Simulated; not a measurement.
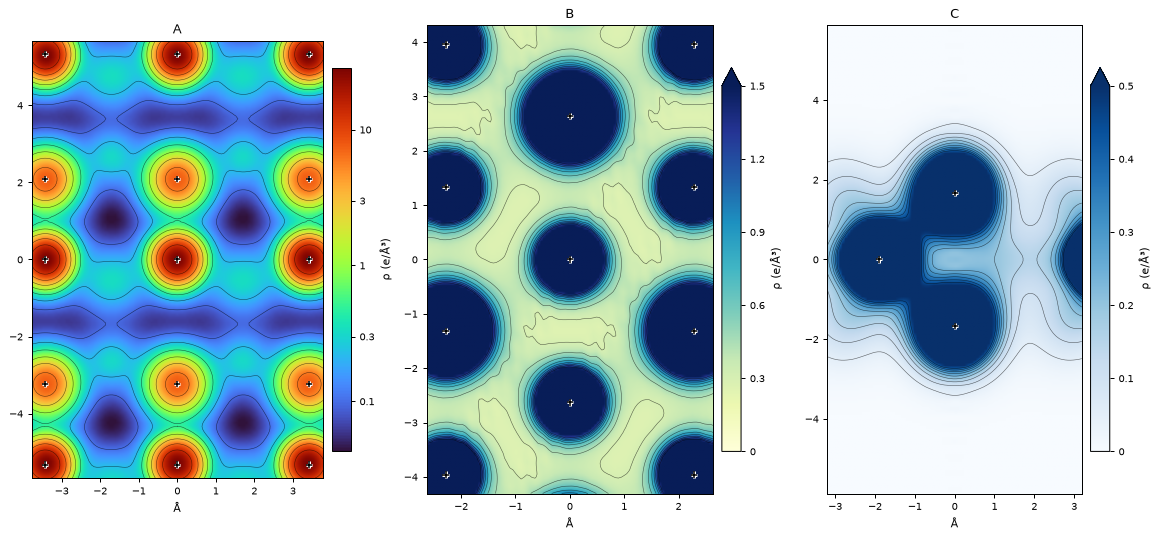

The valence pseudo-density of 3 systems, each on a plane through atoms (crosses mark nuclei in the plane).

These are results of DFT r2SCAN, scalar-relativistic, plane waves, PAW, not measurements.

System 1: MoSe$_{2}$ (slab), the (110) plane of the calculation cell, a cut from vacuum to vacuum. Computed without spin polarisation.

System 2: Ga$_{2}$Os, the (001) plane of the conventional cell. Space group Fddd; changed on purpose from its base cell (volume × 0.91, shape and atoms relaxed); computed pressure about 23 GPa in this cell; computed without spin polarisation.

```
Ga Os
1.0
     4.57419    0.00000    0.00000
     0.00000    7.91364    0.00000
     0.00000    0.00000    8.52530
Ga Os
16 8
Direct
  0.25000 0.08384 0.25000
  0.75000 0.58384 0.25000
  0.75000 0.08384 0.75000
  0.25000 0.58384 0.75000
  0.25000 0.41616 0.25000
  0.75000 0.91616 0.25000
  0.75000 0.41616 0.75000
  0.25000 0.91616 0.75000
  0.00000 0.16616 0.00000
  0.50000 0.66616 0.00000
  0.50000 0.16616 0.50000
  0.00000 0.66616 0.50000
  0.50000 0.33384 0.00000
  0.00000 0.83384 0.00000
  0.00000 0.33384 0.50000
  0.50000 0.83384 0.50000
  0.75000 0.25000 0.25000
  0.25000 0.75000 0.25000
  0.25000 0.25000 0.75000
  0.75000 0.75000 0.75000
  0.50000 0.00000 0.00000
  0.00000 0.50000 0.00000
  0.00000 0.00000 0.50000
  0.50000 0.50000 0.50000
```

System 3: MnO, the (100) plane of the conventional cell. Space group P6₃mc; the program warned that this state isn't the lowest known; spin-polarised.

```
Mn O
1.0
     3.42634    0.00000    0.00000
    -1.71317    2.96730    0.00000
     0.00000    0.00000    5.32334
Mn O
2 2
Cartesian
  0.0000 1.9782 5.3102
  1.7132 0.9891 2.6485
  0.0000 1.9782 2.0702
  1.7132 0.9891 4.7319
```

Q: Match each panel to its system.

A: Panel A is system 3, MnO: the plane holds Mn and O. Mn–O (2.08 Å): the density is about 0.48 e/Å³ at the midpoint. Panel B is system 2, Ga$_{2}$Os: the plane holds Ga and Os. Ga–Ga (2.64 Å): ρ is about 0.27 e/Å³ halfway. Panel C is system 1, MoSe$_{2}$: the plane holds Se and Mo. Mo–Se (2.53 Å): ρ is about 0.54 e/Å³ halfway.

Time and hardware: 3 timed runs behind this (inputs of 3 to 6 atoms) took 9.7 s to 5.1 min of wall time each, on 1 to 2 threads of AMD EPYC 9R45 (Zen 5) or Arm Neoverse V1. For example: r2SCAN single point (3 atoms), 9.7 s on 2 threads; r2SCAN fixed-volume relaxation (6 atoms), 58 s on one thread. Launch command of the longest: `dft run input.yaml --threads 1 --pin off --max-ram 2560MiB --backend cpu --events-out ev --progress --plain --runs-dir out`. Each time covers all that its run computed. The hosts were shared, and the program was a development build.
